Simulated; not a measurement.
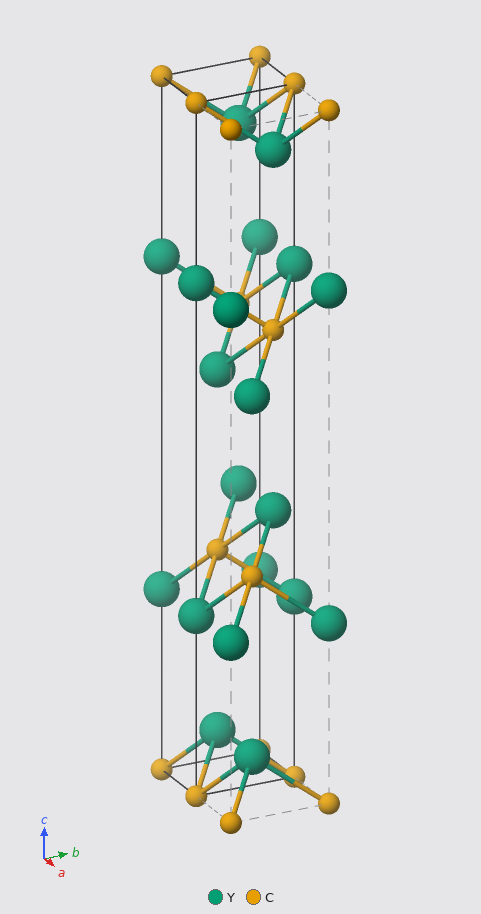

Shown here is a ball-and-stick view of the crystal, taken slightly off an axis. The solid box is one conventional unit cell, and 2×1×1 cells are shown.

Explain the picture.

The material is Y$_{2}$C. The structure has R-3m (No. 166) symmetry and a rhombohedral (trigonal R) lattice. The cell comprises 3 formula units: 6 Y, 3 C. Y bonds to three C in a trigonal pyramidal arrangement. Each C has six Y in an octahedral arrangement. The bonds build Y2C layers parallel to (001).

The structure was taken from a structure as deposited in the Crystallography Open Database. The geometry comes from a coarse first relaxation with the program, DFT LDA, scalar-relativistic, plane waves, PAW.

A run of the LDA cell relaxation behind this (3 atoms in its input) needed 4 s on one thread of AMD EPYC 9R45 (Zen 5), with a peak memory of 0.35 GiB. The host was shared, and the program was a development build.
